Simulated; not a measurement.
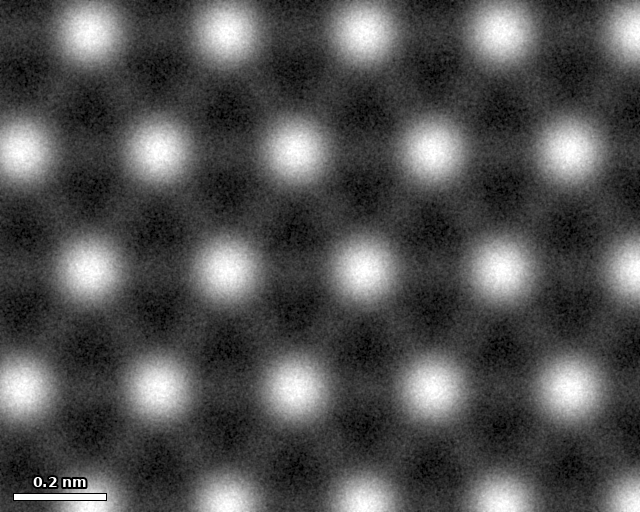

HAADF-like image of LaNi2 (Fd-3m, No. 227). Simulated incoherent Z contrast: every atom adds Z^1.7 spread by a probe of 1.07 Å full width; channelling and multiple scattering are left out. The probe carries 25 % of its weight in a tail 2.5 times as wide. The display is stretched by a gamma of 0.65; percentages refer to the linear signal. Shot noise was added. Structure used: the geometry given to an electronic-structure calculation, possibly off equilibrium.

```cif
data_structure
_symmetry_space_group_name_H-M 'Fd-3m:1'
_symmetry_Int_Tables_number 227
_cell_length_a 7.3530
_cell_length_b 7.3530
_cell_length_c 7.3530
_cell_angle_alpha 90.000
_cell_angle_beta 90.000
_cell_angle_gamma 90.000
_cell_volume 397.55
loop_
_atom_site_label
_atom_site_type_symbol
_atom_site_symmetry_multiplicity
_atom_site_Wyckoff_symbol
_atom_site_fract_x
_atom_site_fract_y
_atom_site_fract_z
_atom_site_occupancy
La1 La 8 a 0.00000 0.00000 0.00000 1
Ni1 Ni 16 d 0.12500 0.12500 0.62500 1
```

**Along which zone axis is the crystal seen: [001], [111], [211] or [210]? (Directions equivalent by symmetry count as one.)**

[111]. The projected cells are 2.60 × 2.60 Å, 90° for [001]; 3.00 × 3.00 Å, 120° for [111]; 2.60 × 4.25 Å, 90° for [211]; 1.64 × 2.01 Å, 114° for [210], and the image repeats as the [111] one does.

The run behind this (6 atoms in its input) took 9.6 s of wall time on 2 threads (processor not recorded). The program was a development build.
